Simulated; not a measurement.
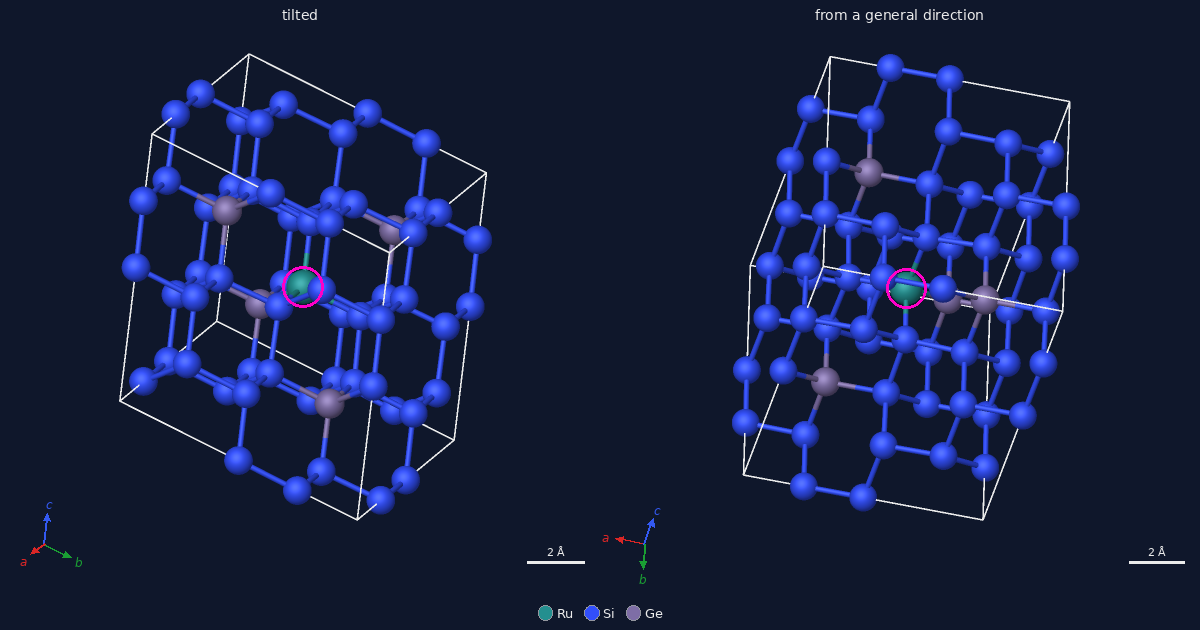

The structure above is drawn in ball-and-stick style and viewed slightly off an axis and from a general direction. One supercell is outlined, and atoms on its boundary appear in each equivalent place. The host is Si7Ge, in a cell of 32 sites, and the cell carries a charge of -1. A ring marks the defect's site.

Question: Describe the defect.

Answer: Ruthenium on a silicon site (a substitutional impurity). It is bonded to three Si and one Ge in a tetrahedral arrangement (about 2.3 Å to Si, 2.4 Å to Ge).

The calculation used DFT PBE, scalar-relativistic, plane waves, PAW, with wavefunction cutoff 420 eV, a 3×3×3 k-point grid, Gaussian smearing of 0.02 eV, collinear spins.

Question: Does the calculation give a net moment?

Answer: No net moment in this solution.

The atoms were relaxed in the host's cell with DFT PBE, scalar-relativistic, plane waves, PAW.

Cost: the PBE relaxation behind this (32 atoms in its input) took 57 s of wall time on 4 threads of AMD EPYC 9R45 (Zen 5), with a peak memory of 2.3 GiB. The machine was shared, and the program was a development build.
